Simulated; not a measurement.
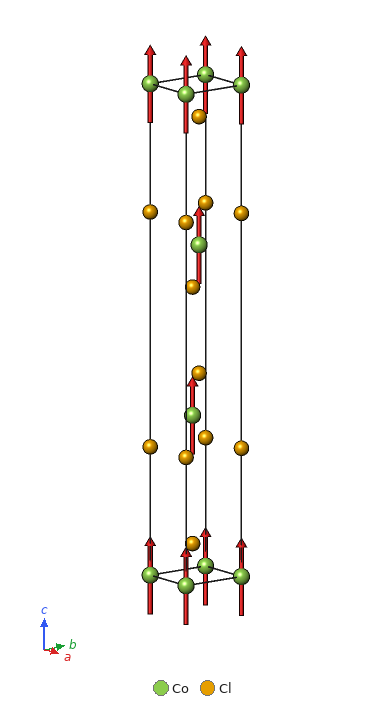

Figure: spheres-only view slightly off an axis. The lines enclose the simulation cell; boundary atoms appear with their images. Arrows are the site magnetic moments above 0.25 μB (those induced on non-metal atoms are left out); longer means larger, and red and blue are up and down (without spin-orbit coupling the axis itself is arbitrary).

This is the state reached for CoCl2. Electronic-structure method: DFT PBEsol, scalar-relativistic, plane waves, PAW. Parameters: plane waves up to 420 eV, 12×12×2 k-mesh, Gaussian smearing of 0.1 eV, collinear spins.

Question: Classify the order and state the moments.

Answer: Ferromagnetic (within this cell). Site moments: 3 Co +2.5 μB. The net spin moment of the whole cell is 9.0 μB, including what lies between the atoms and on sites without an arrow.

The structure comes from a structure listed in the Materials Project. Earlier steps of the study may have refined or changed the cell and positions. A calculation with the program used it as input.

Time and hardware: a run of the PBEsol single point behind this (9 atoms in its input) needed 3.2 min (wall time) on one thread (processor not recorded). The program was a development build.
